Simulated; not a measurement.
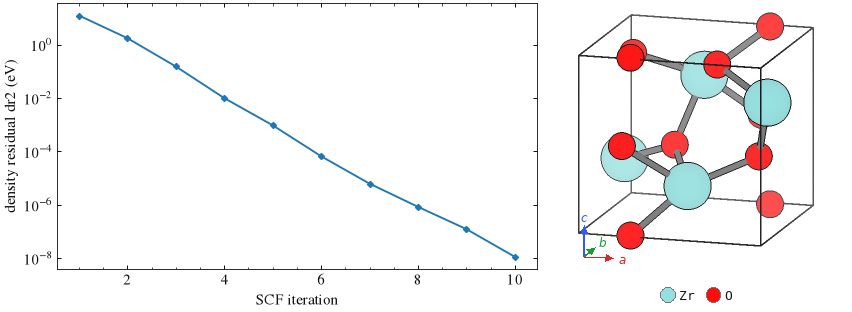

Beside the plot: the structure in its conventional cell.

The plot shows the SCF iterations of a calculation: density residual dr2. The starting density is a sum of atomic densities corrected by a trained network.

ZrO$_{2}$ (12 atoms in the cell, total charge −4), run with an electronic-structure code.

```
crystal:
  lattice:
    - [5.3231351441, 0.0, 0.0]
    - [0.0, 5.0979612691, 0.0]
    - [0.0, 0.0, 5.1280802681]
  atoms:
    - { symbol: Zr, position: [0.9694676258, 0.234194924, 0.7502417917] }
    - { symbol: Zr, position: [0.0305323742, 0.765805076, 0.2502417917] }
    - { symbol: Zr, position: [0.4694676258, 0.765805076, 0.7502417917] }
    - { symbol: Zr, position: [0.5305323742, 0.234194924, 0.2502417917] }
    - { symbol: O, position: [0.635402983, 0.4347298131, 0.8952186811] }
    - { symbol: O, position: [0.364597017, 0.5652701869, 0.3952186811] }
    - { symbol: O, position: [0.135402983, 0.5652701869, 0.8952186811] }
    - { symbol: O, position: [0.864597017, 0.4347298131, 0.3952186811] }
    - { symbol: O, position: [0.7736924214, 0.9651870497, 0.9985395172] }
    - { symbol: O, position: [0.2263075786, 0.0348129503, 0.4985395172] }
    - { symbol: O, position: [0.2736924214, 0.0348129503, 0.9985395172] }
    - { symbol: O, position: [0.7263075786, 0.9651870497, 0.4985395172] }
basis:
  ecutwfc: 420
kpoints:
  mp_grid: { grid: [4, 6, 6] }
hamiltonian:
  xc: pbe
scf:
  occupations: { method: gaussian, width: 0.02 }
  max_iter: 75
output:
  forces: true
  eigenvalues: true
  stress: true
total_charge: -4
```

Launched with:
```bash
dft run input.yaml --threads 1 --pin off --max-ram 2560MiB --backend cpu --events-out ev --progress --plain --runs-dir out
```

### Did the calculation converge?

The run converged; it took 10 iterations. The residual falls at every step.

### Read the residual at the first and at the last step drawn.

It starts near 10 and ends near 10⁻⁸ eV.

### Is anything amiss with this input?

The input holds a fault (a charge that the system can't hold). The SCF closed all the same, which doesn't make the results meaningful for the real system.

Run time: the run behind this (12 atoms in its input) needed 27 s of wall time on one thread of Intel Xeon Platinum 8488C (Sapphire Rapids), with a peak memory of 0.6 GiB. The host was shared, and the program was a development build.
